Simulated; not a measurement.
# GaSb: one change and its effect

System: GaSb (2 atoms in the cell).
Method of run A: DFT PBEsol, scalar-relativistic, plane waves, PAW, no spin polarisation.

The structure was made by swapping elements on the sites of another compound; it need not be a known phase. Text and figures count atoms from 1; the logs count them from 0 in places.

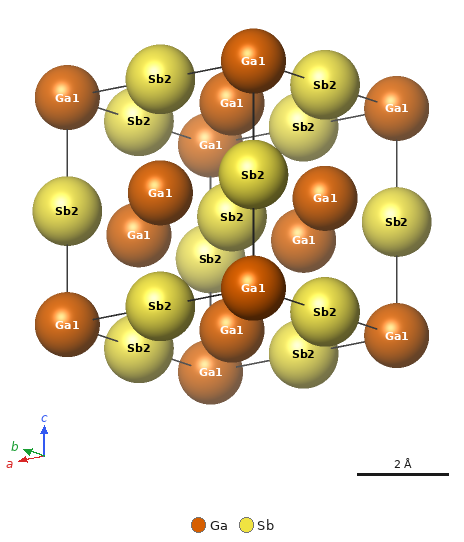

**Figure 1.** The structure (spheres-only view of the cell 4 times as large as that of the calculation, set on its symmetry axes, seen at an oblique angle; atoms are numbered from 1 in the order of the input).

### Input file, run A
```yaml
crystal:
  lattice:
    - [0.0, 2.5853022894, 2.5853022894]
    - [2.5853022894, 0.0, 2.5853022894]
    - [2.5853022894, 2.5853022894, 0.0]
  atoms:
    - { symbol: Ga, position: [0.0, 0.0, 0.0] }
    - { symbol: Sb, position: [0.5, 0.5, 0.5] }
basis:
  ecutwfc: 420
kpoints:
  mp_grid: { grid: [14, 14, 14] }
hamiltonian:
  xc: pbesol
scf:
  occupations: { method: gaussian, width: 0.1 }
output:
  forces: true
  stress: true
  eigenvalues: true
```

Hardware: 1 thread of an Arm (aarch64) CPU, shared host.

### Output, shortened to warnings, some set-up lines, iterations and results (run A)
```
Basis set: ecut = 420 eV, 645 PW (Γ), exchange–correlation on 50×50×50 points (8 copies of the dense FFT grid, shifted against one another)
Symmetry: 48 space group operations
k-points: 104 of 2744
Initial density: superposition of atomic densities (neutral atoms: chi_scale 0, normalization atom), corrected by the library's trained network
[...]
SCF iter   1: F=—  HF=-10150.206730 eV  |F-HF|=—  |Δ(HF+E_count)|=         —  Δρ=4.21e-3  dr2=2.15e-3  ethr=1.77e-3  ⟨swp⟩=5.1  Hψ=8822  notcnv=0
SCF iter   2: F=—  HF=-10150.204912 eV  |F-HF|=—  |Δ(HF+E_count)|=   1.82e-3  Δρ=2.30e-3  dr2=7.73e-4  ethr=7.68e-6  ⟨swp⟩=2.3  Hψ=3666  notcnv=0
SCF iter   3: F=—  HF=-10150.204836 eV  |F-HF|=—  |Δ(HF+E_count)|=   7.60e-5  Δρ=7.18e-4  dr2=6.78e-5  ethr=2.76e-6  ⟨swp⟩=2.0  Hψ=3300  notcnv=0
SCF iter   4: F=—  HF=-10150.204796 eV  |F-HF|=—  |Δ(HF+E_count)|=   4.02e-5  Δρ=1.57e-4  dr2=5.20e-6  ethr=2.42e-7  ⟨swp⟩=2.0  Hψ=2680  notcnv=0
SCF iter   5: F=—  HF=-10150.204796 eV  |F-HF|=—  |Δ(HF+E_count)|=   7.42e-7  Δρ=1.24e-4  dr2=3.37e-6  ethr=1.86e-8  ⟨swp⟩=2.0  Hψ=3305  notcnv=0
SCF iter   6: F=—  HF=-10150.204795 eV  |F-HF|=—  |Δ(HF+E_count)|=   1.49e-6  Δρ=2.32e-5  dr2=2.23e-7  ethr=1.20e-8  ⟨swp⟩=2.0  Hψ=3294  notcnv=0
SCF iter   7: F=-10150.204795 eV  HF=-10150.204795 eV  |F-HF|=5.84e-9  |Δ(HF+E_count)|=   2.89e-8  Δρ=7.26e-6  dr2=2.02e-8  ethr=3.57e-10  ⟨swp⟩=4.9  Hψ=6426  notcnv=0
SCF 1 converged in 7 iterations: F = -10150.204795 eV  dr2 = 2.02e-8
SCF converged after 7 iterations
Free energy (F): -10150.204795 eV
Harris-Foulkes:  -10150.204795 eV  (|F-HF|=5.84e-9)
Internal energy: -10150.200957 eV  (E = F + TS)
E sigma→0 (E₀):  -10150.202876 eV
Entropy (-TS):   -0.003838 eV (-1.919 meV/atom)
Fermi energy:    15.387529 eV
--- Per-component energies (eV) ---
  E_band       = -63.539771
  E_kinetic    = 334.290961
  E_local      = -2894.620754  (includes V_loc(G=0)·N_el)
  E_nonlocal   = 789.631005
  E_hartree    = 1385.435216
  E_xc         = -212.209761
  E_vxc        = -162.756417  (∫ρ·V_xc dr)
  E_paw        = -6446.759403  (= ΣΔE_a)
  E_vpaw       = -900.961903  (= ΣTr[D̂ρ^β])
  E_aug_tail   = -0.000075  (compensation charges beyond the density's cutoff)
  E_ewald      = -3107.162979
  E_core_change = 1.194835  (= ΣΔE_core)
  E_smearing   = -0.003838  (= −TS)
  E_closure    = -0.000000  (closes the sum)
  Σ components = -10150.204795   (vs F -10150.204795, Δ=0.00e0)
--- Forces (eV/Å), atoms counted from 1 ---
  atom   1  Ga    -0.00000000     0.00000000    -0.00000000
  atom   2  Sb     0.00000000    -0.00000000     0.00000000
  max |Σ_I F_I| component: 8.64e-29 eV/Å
--- Stress (GPa, compression-positive) ---
       37.570288      -0.000000      -0.000000
        0.000000      37.570288       0.000000
        0.000000      -0.000000      37.570288
  P = ⅓ Tr σ = 37.5703 GPa (375.703 kbar)
```

Run B used a changed input.

### The two runs side by side

| quantity | run A | run B |
| --- | --- | --- |
| outcome | converged | converged |
| free energy per atom (eV) | −5075.1024 | −5075.0727 |
| energy per atom, smearing taken to zero (eV) | −5075.1014 | −5075.0703 |
| gap on the mesh (eV) | 0.00 | 0.00 |
| pressure (GPa) | 37.57 | 37.82 |
| largest force (eV/Å) | 0.000 | 0.000 |
| SCF iterations | 7 | 7 |
| irreducible k-points | 104 | 16 |
| plane waves at Γ | 645 | 645 |
| wall time (shared host) | 3.5 s | 1.1 s |

What was changed in the input?

The change (lines with − go, lines with + come):
```diff
-  mp_grid: { grid: [14, 14, 14] }
+  mp_grid: { grid: [6, 6, 6] }
```

The free energy of run B is 29.7 meV per atom higher, which measures how much it depends on this numerical setting. The pressure goes from 37.57 to 37.82 GPa. The number of SCF iterations is the same. The irreducible k-points go from 104 to 16.

### Output, shortened to warnings, some set-up lines, iterations and results (run B)
```
Basis set: ecut = 420 eV, 645 PW (Γ), exchange–correlation on 50×50×50 points (8 copies of the dense FFT grid, shifted against one another)
Symmetry: 48 space group operations
k-points: 16 of 216
Initial density: superposition of atomic densities (neutral atoms: chi_scale 0, normalization atom), corrected by the library's trained network
[...]
SCF iter   1: F=—  HF=-10150.147265 eV  |F-HF|=—  |Δ(HF+E_count)|=         —  Δρ=3.57e-3  dr2=2.11e-3  ethr=1.77e-3  ⟨swp⟩=5.0  Hψ=1355  notcnv=0
SCF iter   2: F=—  HF=-10150.145511 eV  |F-HF|=—  |Δ(HF+E_count)|=   1.75e-3  Δρ=2.00e-3  dr2=6.27e-4  ethr=7.53e-6  ⟨swp⟩=2.6  Hψ=631  notcnv=0
SCF iter   3: F=—  HF=-10150.145424 eV  |F-HF|=—  |Δ(HF+E_count)|=   8.72e-5  Δρ=8.15e-4  dr2=1.59e-4  ethr=2.24e-6  ⟨swp⟩=3.0  Hψ=507  notcnv=0
SCF iter   4: F=—  HF=-10150.145386 eV  |F-HF|=—  |Δ(HF+E_count)|=   3.79e-5  Δρ=1.78e-4  dr2=1.23e-5  ethr=5.68e-7  ⟨swp⟩=2.1  Hψ=420  notcnv=0
SCF iter   5: F=—  HF=-10150.145391 eV  |F-HF|=—  |Δ(HF+E_count)|=   5.01e-6  Δρ=8.81e-5  dr2=2.38e-6  ethr=4.38e-8  ⟨swp⟩=2.0  Hψ=507  notcnv=0
SCF iter   6: F=—  HF=-10150.145390 eV  |F-HF|=—  |Δ(HF+E_count)|=   1.03e-6  Δρ=5.06e-5  dr2=3.95e-7  ethr=8.50e-9  ⟨swp⟩=2.0  Hψ=508  notcnv=0
SCF iter   7: F=-10150.145390 eV  HF=-10150.145390 eV  |F-HF|=1.29e-8  |Δ(HF+E_count)|=   1.48e-7  Δρ=8.16e-6  dr2=1.48e-8  ethr=3.57e-10  ⟨swp⟩=5.4  Hψ=1321  notcnv=0
SCF 1 converged in 7 iterations: F = -10150.145390 eV  dr2 = 1.48e-8
SCF converged after 7 iterations
Free energy (F): -10150.145390 eV
Harris-Foulkes:  -10150.145390 eV  (|F-HF|=1.29e-8)
Internal energy: -10150.135851 eV  (E = F + TS)
E sigma→0 (E₀):  -10150.140621 eV
Entropy (-TS):   -0.009539 eV (-4.769 meV/atom)
Fermi energy:    15.502909 eV
--- Per-component energies (eV) ---
  E_band       = -63.546961
  E_kinetic    = 334.365303
  E_local      = -2894.852807  (includes V_loc(G=0)·N_el)
  E_nonlocal   = 789.940470
  E_hartree    = 1385.660992
  E_xc         = -212.107114
  E_vxc        = -162.640123  (∫ρ·V_xc dr)
  E_paw        = -6447.174476  (= ΣΔE_a)
  E_vpaw       = -901.679056  (= ΣTr[D̂ρ^β])
  E_aug_tail   = -0.000076  (compensation charges beyond the density's cutoff)
  E_ewald      = -3107.162979
  E_core_change = 1.194835  (= ΣΔE_core)
  E_smearing   = -0.009539  (= −TS)
  E_closure    = 0.000000  (closes the sum)
  Σ components = -10150.145390   (vs F -10150.145390, Δ=0.00e0)
--- Forces (eV/Å), atoms counted from 1 ---
  atom   1  Ga    -0.00000000     0.00000000    -0.00000000
  atom   2  Sb     0.00000000    -0.00000000    -0.00000000
  max |Σ_I F_I| component: 6.85e-29 eV/Å
--- Stress (GPa, compression-positive) ---
       37.819716       0.000000      -0.000000
       -0.000000      37.819716      -0.000000
       -0.000000      -0.000000      37.819716
  P = ⅓ Tr σ = 37.8197 GPa (378.197 kbar)
```

For both runs: The cell is under a pressure of 38 GPa at this level, so it is not at its equilibrium volume.
